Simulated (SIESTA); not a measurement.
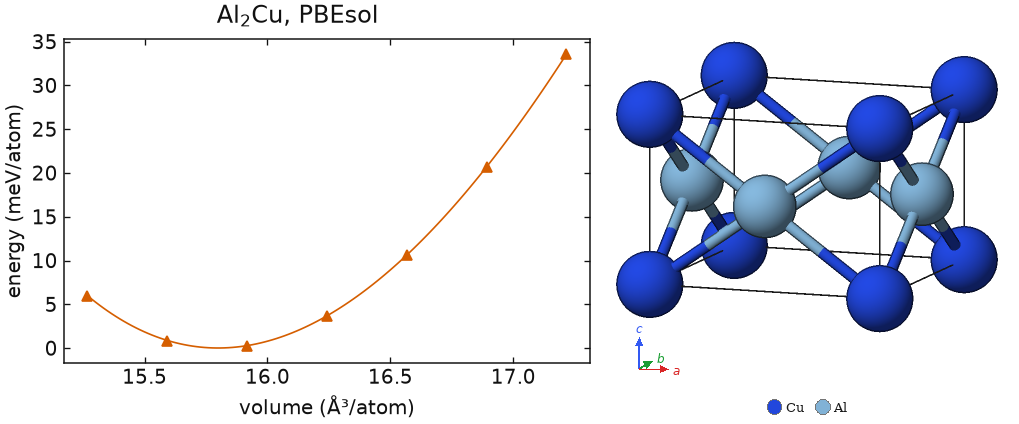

The plot gives the computed energy against volume for Al₂Cu, space group P4/mmm (No. 123). The conventional cell is drawn beside the plot.

Structure:
```cif
data_structure
_symmetry_space_group_name_H-M 'P 1'
_symmetry_Int_Tables_number 1
_cell_length_a 4.1052
_cell_length_b 4.1052
_cell_length_c 2.8913
_cell_angle_alpha 90.000
_cell_angle_beta 90.000
_cell_angle_gamma 90.000
_cell_volume 48.73
loop_
_atom_site_label
_atom_site_type_symbol
_atom_site_fract_x
_atom_site_fract_y
_atom_site_fract_z
_atom_site_occupancy
Cu1 Cu 0.00000 0.00000 0.00000 1
Al1 Al 0.00000 0.50000 0.50000 1
Al2 Al 0.50000 0.00000 0.50000 1
```

Computed with SIESTA 5.4.2: DFT in numerical atomic orbitals with pseudopotentials, no spin polarisation; energies at scaled volumes of the given cell, shape and fractions fixed, counted from the fit's minimum, third-order Birch-Murnaghan fit. Level: PBEsol.

k mesh 7×7×9; occupations Fermi–Dirac; smearing width 0.05 eV; potentials PseudoDojo 0.4 standard, converted to PSML, two zetas on semicore shells; program settings basis DZP, mesh cutoff 800 Ry.

From this curve and the settings, what does the calculation give for the pressure at the same points?

The pressure falls from 3.73 GPa at volume 15.27 Å³/atom to −6.97 GPa at 17.22 Å³/atom, and changes sign near 15.80 Å³/atom.

| volume (Å³/atom) | pressure (GPa) |
| --- | --- |
| 15.27 | 3.73 |
| 15.59 | 1.36 |
| 15.92 | −0.72 |
| 16.24 | −2.59 |
| 16.57 | −4.21 |
| 16.89 | −5.66 |
| 17.22 | −6.97 |

Limits of the calculation: mulliken charges of long orbitals; short basis over semicore shells; the atomic fractions, and in a volume scan the shape, are frozen while scaling, which makes layered, chain and framework solids too stiff.

Run time: the PBEsol equation of state behind this (3 atoms in its input) took 21 min on one thread of Arm Neoverse V2. The host was shared, so the time is rough.
